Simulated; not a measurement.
The calculation's input:

```
crystal:
  lattice:
    - [3.7655817132, 0.0, 0.0]
    - [0.0, 3.7655817132, 0.0]
    - [0.0, 0.0, 6.7924703171]
  atoms:
    - { symbol: "Y", position: [0.0, 0.5, 0.2266526741] }
    - { symbol: "Y", position: [0.5, 0.0, 0.7733473259] }
    - { symbol: S, position: [0.0, 0.5, 0.6455420184] }
    - { symbol: S, position: [0.5, 0.0, 0.3544579816] }
    - { symbol: F, position: [0.0, 0.0, 0.0] }
    - { symbol: F, position: [0.5, 0.5, 0.0] }
kpoints:
  mp_grid: { grid: [8, 8, 4] }
  band_path:
    path:
      - [0.0, 0.0, 0.0]
      - [0.0, 0.5, 0.0]
      - [0.5, 0.5, 0.0]
      - [0.0, 0.0, 0.5]
      - [0.0, 0.5, 0.5]
      - [0.5, 0.5, 0.5]
    npoints: 1
hamiltonian:
  xc: r2scan
  dispersion: rvv10
scf:
  occupations: { method: fermi_dirac, width: 0.03 }
  n_extra_bands: 5
output:
  forces: true
  stress: true
  eigenvalues: true
  write_density: true
  write_potential: true
  elf: true
  volumetric_format: npy
```

Run with:

```sh
dft run input.yaml --threads 2 --pin off --max-ram 2211MiB --backend cpu --events-out ev --progress --plain --runs-dir out
```

Below, planes, directions and counts refer to the conventional cell (a = 3.77 Å, b = 3.77 Å, c = 6.79 Å, α = 90.00°, β = 90.00°, γ = 90.00°).

Space group P4/nmm; a cell that goes back to a database of computed crystals (as listed there, or changed since), not necessarily the ambient phase; started from the database structure prototype, which need not be the ambient phase.

Computed with DFT, r2SCAN+rVV10, plane waves, PAW.

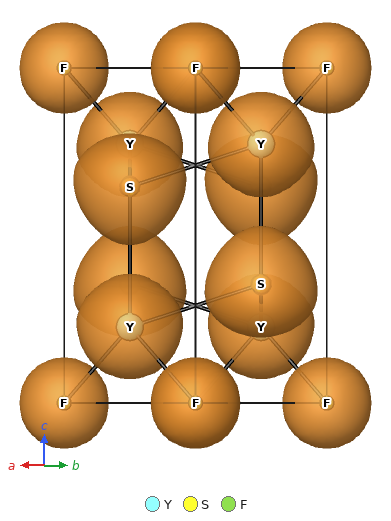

YSF. Isosurface of the valence electron density at 0.4 e/Å³ (orange), seen along [110]. Sticks mark near contacts.

How is the density connected at this value?

Answer. At this value the density breaks into separate islands; it holds about 75 % of the electrons treated as valence (semicore included). It bridges none of the near contacts. It is pinched off along the sampled Y–F (2.43 Å), Y–S (2.80 Å) and Y–S (2.85 Å) contacts. On the grid the lowest density along these lines, outside the cores, is 0.24 e/Å³ (Y–F, 2.43 Å), 0.26 e/Å³ (Y–S, 2.80 Å) and 0.24 e/Å³ (Y–S, 2.85 Å).

Metal or insulator at this level of theory?

Answer. It is gapped, with a Kohn–Sham gap of 1.7 eV at the computed k-points, an upper bound to the gap of this method.

Cost: the r2SCAN+rVV10 single point behind this (6 atoms in its input) took 42 s of wall time on 2 threads of AMD EPYC (Zen 3), with a peak memory of 0.75 GiB. The host was shared, and the program was a development build.
